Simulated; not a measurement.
**Single-point calculation of LuCuS2**

The run: single-point calculation of LuCuS2 (4 atoms in the cell). Method and program: DFT PBE, scalar-relativistic, plane waves, PAW, no spin polarisation.

The structure derives from a Materials Project entry. Figures and captions count atoms from 1; the log counts them from 0 in places.

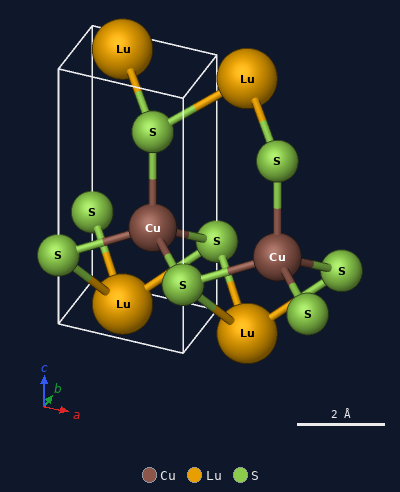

**Figure 1.** The structure as given in the input (ball-and-stick view of the cell of the calculation, repeated 2 × 1 × 1, seen slightly off an axis).

Key numbers

```json
{"quantity": "outcome", "value": "converged"}
{"quantity": "space group (tolerance 0.01 Å)", "value": "P3m1 (156)"}
{"quantity": "electrons treated", "value": "56"}
{"quantity": "free energy", "value": "−23167.0863 eV"}
{"quantity": "Fermi energy", "value": "11.374 eV"}
{"quantity": "gap on the k-point mesh", "value": "1.37 eV"}
{"quantity": "pressure", "value": "1.25 GPa"}
{"quantity": "largest force (length of the vector)", "value": "0.085 eV/Å"}
{"quantity": "hardware", "value": "8 threads of Arm Neoverse V1, 24 GiB of memory available, shared host"}
{"quantity": "wall time", "value": "1.3 s (CPU time 8 s)"}
{"quantity": "peak memory", "value": "0.44 GiB"}
```

Input file
```yaml
crystal:
  lattice:
    - [3.84267669, 0.0, 0.0]
    - [-1.92133834, 3.32785563, 0.0]
    - [0.0, 0.0, 6.08595796]
  atoms:
    - { symbol: Cu, position: [0.6666666667, 0.3333333333, 0.3976766] }
    - { symbol: Lu, position: [0.3333333333, 0.6666666667, 0.0028656] }
    - { symbol: S, position: [0.6666666667, 0.3333333333, 0.77342986] }
    - { symbol: S, position: [0.0, 0.0, 0.26902794] }
basis:
  ecutwfc: 420
kpoints:
  mp_grid: { grid: [6, 6, 4] }
hamiltonian:
  xc: pbe
scf:
  occupations: { method: gaussian, width: 0.1 }
output:
  forces: true
  stress: true
  eigenvalues: true
```

Launched with:
```bash
dft run input.yaml --threads 8 --pin off --max-ram 14336MiB --backend cpu --events-out ev --progress --plain --runs-dir out
```

What the program printed
```
Engine: dft, aarch64-unknown-linux-gnu
Pseudopotentials: kind: paw
Pseudopotential: Cu, paw, valence charge 19, recommended cutoff 420 eV (normal), Cu.paw
Pseudopotential: Lu, paw, valence charge 25, recommended cutoff 420 eV (normal), Lu.paw
Pseudopotential: S, paw, valence charge 6, recommended cutoff 420 eV (normal), S.paw
Functional definition: PBE
  parameter kappa = 0.804
  parameter beta = 0.06672455060314922
  exchange = pbe_x(kappa = kappa, mu = beta*pi^2/3)
  correlation = pbe_c(beta = beta)
Crystal: 4 atoms, lattice volume = 77.826 Å³
Basis set: ecut = 420 eV, 1509 PW (Γ), exchange–correlation on 54×54×90 points (8 copies of the dense FFT grid, shifted against one another)
Bands: 34, of which v1, the nominal top of the filled ones, is band 28 counted from 1 (27 counted from 0)
Symmetry: 6 space group operations
Space group: P3m1 (ITA 156), of the structure as read, at distance tolerance 4.3e-5 Å
k-points: 24 of 144 (time reversal used)
Non-local potential: Cu, projectors of the file, l = 0: 3, l = 1: 2, l = 2: 3, l = 3: 1
Non-local potential: Lu, projectors of the file, l = 0: 3, l = 1: 2, l = 2: 2, l = 3: 3
Non-local potential: S, projectors of the file, l = 0: 2, l = 1: 2, l = 2: 2
PAW form: soft (Blöchl's): semilocal exchange-correlation on the pseudo side does not see the compensation charge
PAW one-centre angular grid: Cu, 590 points (default); XC on 64 Gauss nodes
PAW one-centre angular grid: Lu, 590 points (default); XC on 64 Gauss nodes
PAW one-centre angular grid: S, 110 points (default); XC on 64 Gauss nodes
Initial density: superposition of atomic densities (neutral atoms: chi_scale 0, normalization atom), corrected by the library's trained network
Initial wavefunctions: pseudopotential atomic-orbital guess
Functional: x = pbe(κ = 0.804, μ = 0.2195149727645171), c = pbe(β = 0.06672455060314922)
SCF iter   1: F=—  HF=-23167.087857 eV  |F-HF|=—  |Δ(HF+E_count)|=         —  Δρ=1.43e-3  dr2=1.08e-3  ethr=1.77e-3  ⟨swp⟩=6.3  Hψ=4017  notcnv=0
preconditioner: auto → Resta (q_TF=auto, 2.583 Å⁻¹)  ε∞=7.2  [insulator: Δε(μ)=1.355 eV  Ē_g=11.439 eV  σ=0.100 eV  W_gap=1.00  n_scr=22 (ndim 8)  ℏωp=28.5 eV  f_vac=0.065  D(μ)=0.00/eV (n_scr^D=0)  ε∞_Penn≈7.2]
SCF iter   2: F=—  HF=-23167.086232 eV  |F-HF|=—  |Δ(HF+E_count)|=   1.63e-3  Δρ=9.56e-4  dr2=4.26e-4  ethr=1.93e-6  ⟨swp⟩=3.2  Hψ=2381  notcnv=0  defer=3
SCF iter   3: F=—  HF=-23167.086207 eV  |F-HF|=—  |Δ(HF+E_count)|=   2.49e-5  Δρ=6.65e-4  dr2=2.18e-4  ethr=7.61e-7  ⟨swp⟩=2.0  Hψ=1451  notcnv=0  defer=3
automatic band count: iteration 3 solves 33 bands in place of 34: the levels show a gap, and the empty bands left out lie too high to hold charge; the band table lists the bands solved (type scf.n_extra_bands for more)
SCF iter   4: F=—  HF=-23167.086328 eV  |F-HF|=—  |Δ(HF+E_count)|=   1.21e-4  Δρ=2.82e-4  dr2=4.29e-5  ethr=3.89e-7  ⟨swp⟩=2.0  Hψ=1425  notcnv=0  defer=3
SCF iter   5: F=—  HF=-23167.086297 eV  |F-HF|=—  |Δ(HF+E_count)|=   3.06e-5  Δρ=1.15e-4  dr2=9.18e-6  ethr=7.67e-8  ⟨swp⟩=2.2  Hψ=1483  notcnv=0  defer=3
SCF iter   6: F=—  HF=-23167.086302 eV  |F-HF|=—  |Δ(HF+E_count)|=   4.80e-6  Δρ=5.90e-5  dr2=2.64e-6  ethr=1.64e-8  ⟨swp⟩=2.1  Hψ=1280  notcnv=0  defer=3
SCF iter   7: F=—  HF=-23167.086303 eV  |F-HF|=—  |Δ(HF+E_count)|=   1.43e-6  Δρ=1.41e-5  dr2=1.60e-7  ethr=4.71e-9  ⟨swp⟩=2.0  Hψ=1366  notcnv=0  defer=3
SCF iter   8: F=-23167.086303 eV  HF=-23167.086303 eV  |F-HF|=4.69e-9  |Δ(HF+E_count)|=   8.00e-8  Δρ=4.34e-6  dr2=1.50e-8  ethr=1.79e-10  ⟨swp⟩=10.3  Hψ=4751  notcnv=0
SCF 1 converged in 8 iterations: F = -23167.086303 eV  dr2 = 1.50e-8
  greatest PAW one-centre occupation: 1.000 electrons in one spin orbital (limit 2), on the Cu atom at site 0 (counted from 0), in its partial waves of l = 0
```

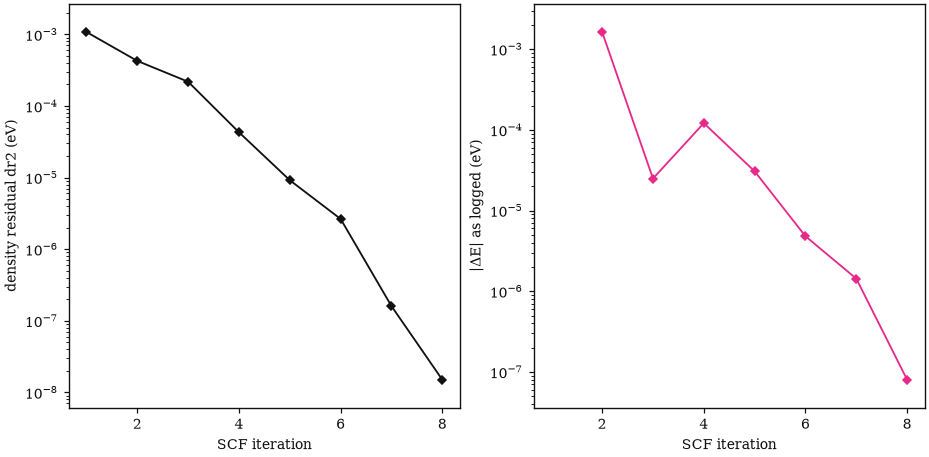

**Figure 2.** Convergence of the self-consistent field: density residual dr2 and size of the energy change against the SCF iteration. The residual falls at every step.

```
SCF converged after 8 iterations
Free energy (F): -23167.086303 eV
Harris-Foulkes:  -23167.086303 eV  (|F-HF|=4.69e-9)
Internal energy: -23167.086303 eV  (E = F + TS)
E sigma→0 (E₀):  -23167.086303 eV
Fermi energy:    11.373761 eV
--- Per-component energies (eV) ---
  E_band       = -493.629140
  E_kinetic    = 936.015613
  E_local      = -13177.784819  (includes V_loc(G=0)·N_el)
  E_nonlocal   = 1029.895778
  E_hartree    = 5694.720844
  E_xc         = -503.500980
  E_vxc        = -550.820805  (∫ρ·V_xc dr)
  E_paw        = -10243.942217  (= ΣΔE_a)
  E_vpaw       = -120.385194  (= ΣTr[D̂ρ^β])
  E_aug_tail   = 0.000321  (compensation charges beyond the density's cutoff)
  E_ewald      = -6902.490843
  E_smearing   = -0.000000  (= −TS)
  E_closure    = -0.000000  (closes the sum)
  Σ components = -23167.086303   (vs F -23167.086303, Δ=0.00e0)
--- Forces (eV/Å), atoms counted from 1 ---
  atom   1  Cu    -0.00000000     0.00000000    -0.05567407
  atom   2  Lu     0.00000000    -0.00000000     0.05814815
  atom   3  S      0.00000000    -0.00000000    -0.08540661
  atom   4  S     -0.00000000     0.00000000     0.08300535
  max |Σ_I F_I| component: 7.28e-5 eV/Å
--- Stress (GPa, compression-positive) ---
        1.326088       0.000000       0.000000
        0.000000       1.326088      -0.000000
        0.000000      -0.000000       1.084459
  P = ⅓ Tr σ = 1.2455 GPa (12.455 kbar)
--- Band table (eV; the first three rows and the last of 24) ---
  k-point 0: bands = ["-101.2076", "-58.6155", "-58.5996", "-58.5996", "-45.2940", "-16.0762", "-15.9434", "-15.9434", "-3.2793", "-1.6497", "4.9348", "5.8437", "5.8437", "5.8810", "5.9514", "5.9704", "5.9704", "6.0082", "6.5025", "6.5025", "7.5610", "8.1938", "8.1938", "8.6957", "8.6957", "10.5210", "10.6917", "10.6917", "12.5182", "13.3927", "13.3927", "13.4361", "15.0251"]
  k-point 1: bands = ["-101.2076", "-58.6156", "-58.5996", "-58.5996", "-45.2940", "-16.0765", "-15.9434", "-15.9434", "-3.1865", "-1.8028", "5.2334", "5.8455", "5.8455", "5.8652", "5.9564", "5.9709", "5.9709", "6.0082", "6.4858", "6.4858", "7.4224", "8.1863", "8.1863", "8.8224", "8.8224", "9.9436", "10.4785", "10.4785", "12.6515", "13.3040", "13.3040", "14.1480", "15.3572"]
  k-point 2: bands = ["-101.2076", "-58.6156", "-58.5996", "-58.5996", "-45.2940", "-16.0769", "-15.9434", "-15.9434", "-3.0714", "-1.9756", "5.7042", "5.7451", "5.8473", "5.8473", "5.9670", "5.9713", "5.9713", "6.0082", "6.4698", "6.4698", "7.1929", "8.1771", "8.1771", "8.9833", "8.9833", "9.5364", "10.2396", "10.2396", "12.6906", "13.2369", "13.2369", "14.7372", "16.1322"]
  k-point 23: bands = ["-101.2076", "-58.6155", "-58.5998", "-58.5998", "-45.2886", "-16.0703", "-16.0595", "-16.0318", "-2.3273", "-1.4493", "4.9379", "5.4578", "5.9317", "5.9442", "5.9499", "5.9502", "5.9783", "5.9832", "6.0271", "6.5375", "7.0580", "7.4921", "7.6806", "8.3706", "8.7007", "9.1365", "9.3317", "9.4297", "13.4566", "14.1318", "14.3254", "15.7010", "16.5819"]
```

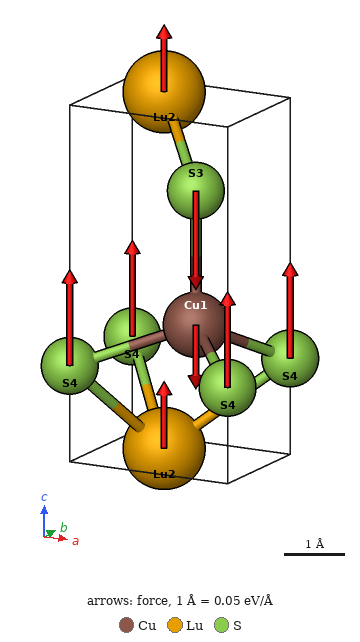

**Figure 3.** Forces on the atoms as red arrows (ball-and-stick view of the cell of the calculation, seen slightly off an axis; atoms are numbered from 1 in the order of the input). The largest act on S3 (0.09 eV/Å); S4 (0.08 eV/Å); Lu2 (0.06 eV/Å); Cu1 (0.06 eV/Å). The geometry is not a stationary point of this energy.
